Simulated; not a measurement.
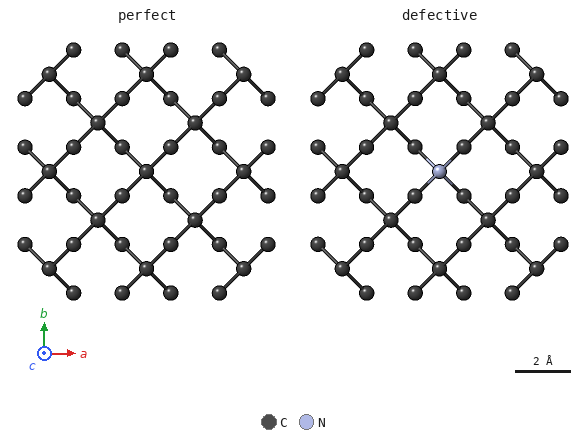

Left: perfect C. Right: the same region with one point defect, after relaxing the atoms in a supercell of 54 sites. A ball-and-stick model of the atoms within 5.4 Å of one point, in a slice 3.4 Å thick across the line of sight, seen along the c axis.

The calculation used DFT, PBE, plane-wave PAW, default files, scalar-relativistic. Set-up: plane-wave cutoff 420 eV; k-point mesh 3 × 3 × 3; occupations fermi dirac; smearing width 0.01 eV; no spin polarisation. A uniform background neutralises the charged cell. The axes drawn are those of the host's conventional cell.

Question: Which defect is it?

Answer: A carbon atom is replaced by nitrogen.

The charge state of the cell is +1.

Question: What does the relaxation do around it?

Answer: In the host the C atom has 4 C at 1.54 Å; the N atom ends with 4 C at 1.56 Å. Relaxing the atoms from the host's sites lowers the energy by 0.06 eV.

Limits of the set-up: the periodic images lie only 7.6 Å apart, so the values are limited by the cell's size; the cell is charged, on a uniform background, and energies carry no finite-size correction.

Timing: the run behind this (54 atoms in its input) took 92 s (wall time) on one thread of Arm Neoverse V1. Command: `dft run input.yaml --threads 1 --pin off --max-ram 3072MiB --backend cpu --events-out ev --progress --plain --runs-dir out`. The machine was shared with other jobs. The program was a development build.
